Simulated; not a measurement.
Al12Ga4BiN15: several calculations on one system

### Relaxation

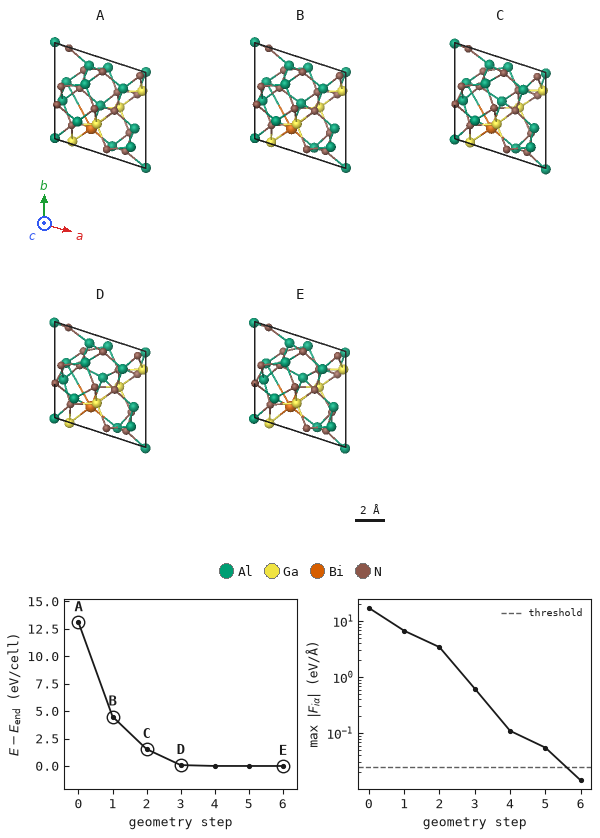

Frames of a relaxation of a defect cell of composition Al₁₂Ga₄BiN₁₅, marked on the history of the run. Style: ball-and-stick. Shown: the cell of the calculation (origin shifted), along the c axis.

Case: Bi on a N site (a), charge +0, atoms relaxed at the host's cell.

Method: DFT PBE, scalar-relativistic, plane waves, PAW. Set-up: plane-wave cutoff 420 eV; k-point mesh 2 × 2 × 2; occupations gaussian; smearing width 0.01 eV; mesh shifted by (0.5, 0.5, 0.5); no spin polarisation; atoms relaxed in a fixed cell; force threshold 0.025 eV/Å; at most 45 steps.

### What happens along the run?

After 6 geometry steps the energy has fallen by 13.100 eV per cell of the calculation. The largest force component goes from 17 to 0.014 eV/Å. The largest move is that of an Al atom, 0.53 Å along [1 3 2]. Largest moves by element: Al 0.53 Å, Ga 0.45 Å, N 0.21 Å, Bi 0.12 Å. The cell doesn't change. Near-neighbour distances that change, for instance: Al–Bi 1.898 → 2.421 Å, Al–Bi 1.947 → 2.431 Å, Al–Bi 1.966 → 2.421 Å, Bi–Ga 2.052 → 2.436 Å. Among the angles between lasting bonds that change: Bi–Al–N 112.9° → 95.3°, N–Al–N 110.6° → 128.2°, N–Al–N 105.9° → 120.0°. Cost: 33 s on 4 threads of Intel(R) Xeon(R) Platinum 8488C (Sapphire Rapids) (shared host), peak memory 1.2 GiB. From step 0 to 1: an Al atom moves most (0.19 Å), energy −8.594 eV per cell of the calculation. From step 1 to 2: N atoms move most (0.18 Å), energy −2.968 eV per cell of the calculation. From step 2 to 3: an Al atom moves most (0.20 Å), energy −1.456 eV per cell of the calculation. From step 3 to 6: Al and N atoms move most (0.05 Å), energy −81.7 meV per cell of the calculation.

Limits of the set-up: the periodic images lie only 7.5 Å apart, so the values are limited by the cell's size.

### Relaxation

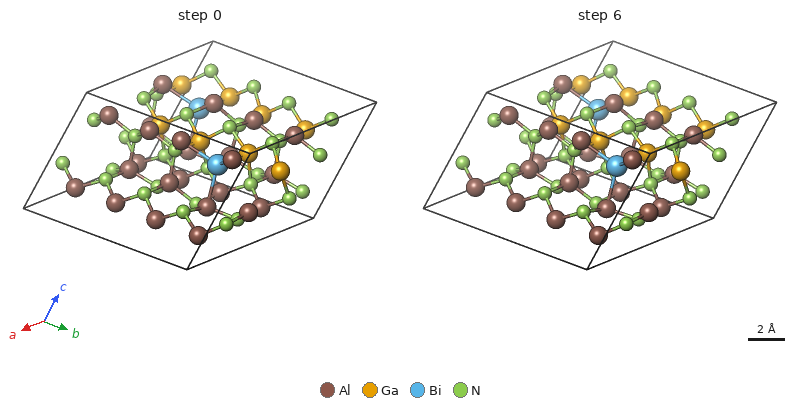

The structure of a defect cell of composition Al12Ga4BiN15 (cell charge −1) before (left) and after (right) a relaxation, at one scale.

Style: ball-and-stick. Shown: the larger cell on standard axes (2 times the calculation's cell), from a free direction.

Case: Bi on a N site (a), charge -1, atoms relaxed at the host's cell.

Theory: DFT PBE, scalar-relativistic, plane waves, PAW. Settings: plane-wave cutoff 420 eV; k-point mesh 2 × 2 × 2; occupations gaussian; smearing width 0.01 eV; mesh shifted by (0.5, 0.5, 0.5); collinear spin; atoms relaxed in a fixed cell; force threshold 0.025 eV/Å; at most 45 steps.

### Describe what moved and what it gained.

The energy falls by 0.117 eV per cell of the calculation in 6 geometry steps. The largest force component goes from 0.46 to 0.015 eV/Å. The atom that moves furthest is an Al atom (0.10 Å roughly along [−1 0 −2]). By element the largest moves are Al 0.10 Å, Bi 0.08 Å, Ga 0.07 Å, N 0.06 Å. The cell doesn't change. Some distances before and after: Bi–Ga 3.106 → 3.039 Å, Al–N 1.856 → 1.894 Å, Ga–N 1.929 → 1.954 Å, Al–Bi 2.443 → 2.466 Å. Bond angles that change, for instance: Al–N–Al 99.2° → 91.9°, Al–N–Al 113.3° → 108.1°, Bi–Al–N 102.3° → 98.3°. The program noted that the starting moments weren't kept. The run took 69 s on 4 threads of Intel(R) Xeon(R) Platinum 8488C (Sapphire Rapids), on a shared host, peak memory 1.3 GiB.

Limits of the set-up: the k-point mesh is coarse for a cell with partly filled bands; the periodic images lie only 7.5 Å apart, so the values are limited by the cell's size; the cell is charged, on a uniform background, and energies carry no finite-size correction.

### Defect

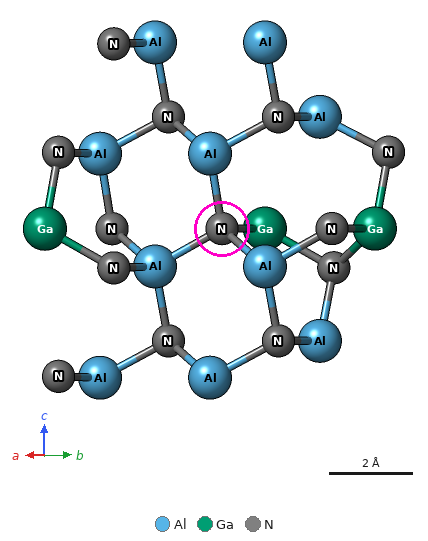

Perfect Al$_{3}$GaN$_{4}$. A ball-and-stick model of the atoms within 5.4 Å of one point, in a slice 3.4 Å thick across the line of sight, seen along [110].

All numbers below come from an electronic-structure code, DFT PBE, scalar-relativistic, plane waves, PAW. (plane-wave cutoff 420 eV; k-point mesh 2 × 2 × 2; occupations gaussian; smearing width 0.01 eV; mesh shifted by (0.5, 0.5, 0.5); no spin polarisation) The cell is small and the k-mesh coarse, so the numbers are rough. The axes drawn are those of the host's conventional cell.

A nitrogen atom is replaced by bismuth at the ringed place, in charge state 0. The supercell has 32 sites, and the atoms are relaxed at the host's cell.

**How do the neighbours respond?**

In the host the N atom has 3 Al at 1.91 Å, 1 Ga at 1.98 Å; the Bi atom ends with 3 Al at 2.42 to 2.43 Å, 1 Ga at 2.44 Å. Of the host's atoms, a gallium atom moves furthest from its site, by 0.55 Å. The Bi atom itself moves 0.11 Å from where it was put.

The relaxed defect, seen from the same direction:

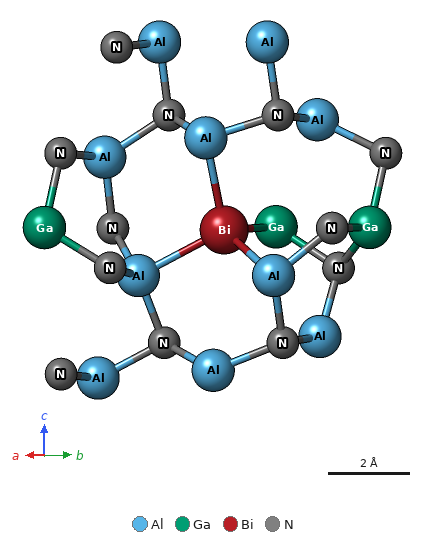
